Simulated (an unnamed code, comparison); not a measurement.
System: CuTe (vulcanite, orthorhombic Pmmn), space group Pmmn (No. 59).

Method: density functional and related methods for the ideal system with static nuclei, beside a published experiment (unnamed code).

```csv
setting,value
method,LDA
wave cutoff,420 eV
k mesh,12x12x6
```

The measurement: bulk crystal.

Predict the comparison of calculated and measured values of the lattice constant. The cases: a; b; c.

The mean deviation, computed less measured, is −0.097 Å and the mean absolute deviation 0.105 Å. The largest miss is that of b: 3.900 computed against 4.093 Å measured. The values, computed (measured): a 3.165 (3.154); b 3.900 (4.093); c 6.854 (6.962).

| value | computed lattice constant (Å) | measured |
| --- | --- | --- |
| a | 3.165 | 3.154 |
| b | 3.900 | 4.093 |
| c | 6.854 | 6.962 |

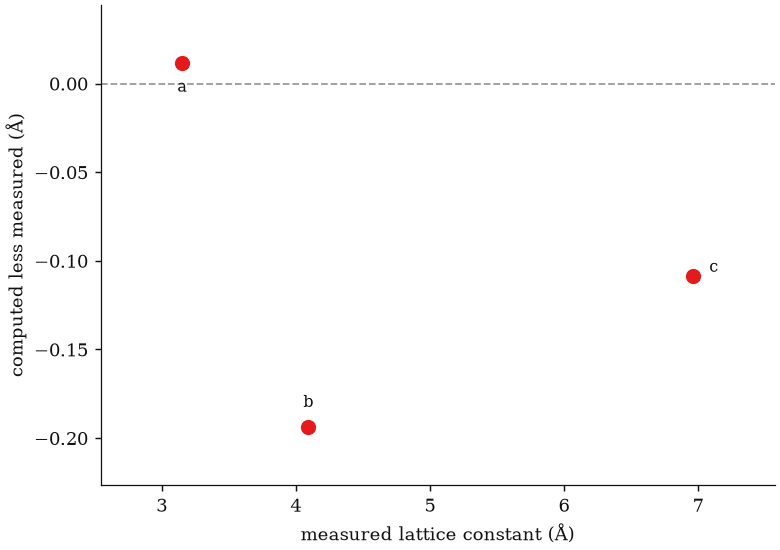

The deviations are plotted against the measured values.

Note: measured value quoted from an earlier experiment; about the measurement of a: experimental structure quoted as calculation input; source and measurement temperature not stated; same cell edge of the undistorted Pmmn phase in the same setting; measured at unstated temperature, computed with static nuclei; about the measurement of b: experimental structure quoted as calculation input; source and measurement temperature not stated; same cell edge of the undistorted Pmmn phase in the same setting; measured at unstated temperature, computed with static nuclei; about the measurement of c: experimental structure quoted as calculation input; source and measurement temperature not stated; same cell edge, along the layer stacking, of the undistorted Pmmn phase; measured at unstated temperature, computed with static nuclei.

Notes kept with the whole set of runs made for this paper; some concern runs or levels that aren't shown here:
- The LDA cell is sensitive to the k mesh: a moves from 3.315 to 3.165 Å between the 6×6×4 mesh of the earlier, looser relaxation and the final 12×12×6 mesh; a still denser mesh was not tried.
- Warning in the output of r2SCAN+D3(BJ) probe on 6×4×4, r2SCAN+D3(BJ) relax on 14×10×6, r2SCAN+D3(BJ) tightm on 14×10×6: Warning: the engine holds no damping parameters fitted to this dispersion correction and functional, so the run takes those fitted to r2scan beside the three-body term, which d3bj leaves out (hamiltonian.dispersion, under Limitations)
- Cells, moduli and phonons were computed without spin-orbit coupling.
- The runs used are flagged as follows: the dispersion damping is borrowed from a related functional (r2SCAN+D3(BJ) probe on 6×4×4, r2SCAN+D3(BJ) relax on 14×10×6, r2SCAN+D3(BJ) tightm on 14×10×6).
- The levels differ in their occupations: smearing of 0.1 eV for LDA, PBEsol; smearing of 0.15 eV for r2SCAN+D3(BJ).
- Plain PBE (with or without D3, U or spin-orbit coupling) is not among the levels shown.

Wall times with 4 atoms in the input, where recorded: PBEsol single point, 5.4 s on 2 threads; r2SCAN+D3(BJ) single point, 5.6 s on 4 threads; LDA single point, 7.6 s on 2 threads; LDA cell relaxation (2 runs), 62 s to 4.4 min each on 2 threads; r2SCAN+D3(BJ) cell relaxation (2 runs), 3.1 to 3.6 min each on 4 threads; PBEsol cell relaxation, 3.7 min on 2 threads. They ran on AMD EPYC (Zen 3) or Intel Xeon Platinum 8175M (Skylake/Cascade Lake). Launch command of the longest: `dft run input.yaml --threads 2 --pin off --max-ram 5120MiB --backend cpu --events-out ev --progress --plain --runs-dir out`. This isn't a like-for-like benchmark. The hosts were shared with other jobs. The unnamed code was a development build.
